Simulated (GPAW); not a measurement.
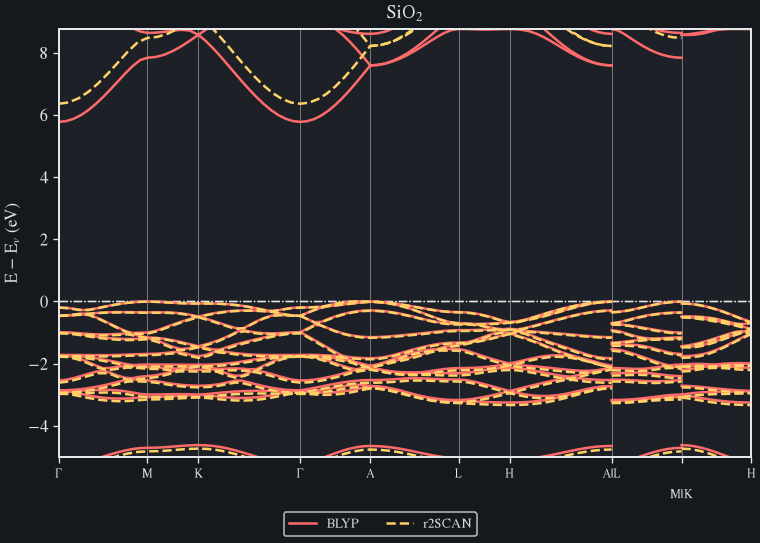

Band structures of SiO2, space group P6_422, 9 atoms in the cell (a = 5.061 Å, c = 5.541 Å (hexagonal axes)), by two methods on the same cell. Each is counted from its own valence-band top.

> What changes from one method to the other?

BLYP gives a gap of 5.77 eV along the path and r2SCAN gives a gap of 6.36 eV along the path.

Settings. BLYP: PAW data sets generated in the run's folder for this functional, no spin polarisation, no spin-orbit coupling, 4×4×3 k mesh, 800 eV cutoff, Fermi-Dirac smearing of 0.05 eV (GPAW 26.7.0). r2SCAN: GPAW PAW data sets (gpaw-data 1.2.1), no spin polarisation, no spin-orbit coupling, 4×4×3 k mesh, 800 eV cutoff, Fermi-Dirac smearing of 0.05 eV (GPAW 26.7.0).

Bands are joined in order of energy. The cell is at 10 GPa in BLYP and 3 GPa in r2SCAN. LDA, GGA and most meta-GGA functionals understate gaps. The usual form of SiO2 is α-quartz. The k mesh is coarse. r2SCAN: the PAW data sets were made with another functional.

Wall time of the runs with 9 atoms in the input: BLYP band structure, 15 min on one thread of AMD EPYC (Zen 3); r2SCAN band structure, 19 min on one thread of Arm Neoverse V2. This isn't a like-for-like benchmark. The hosts were shared, so the times are rough.
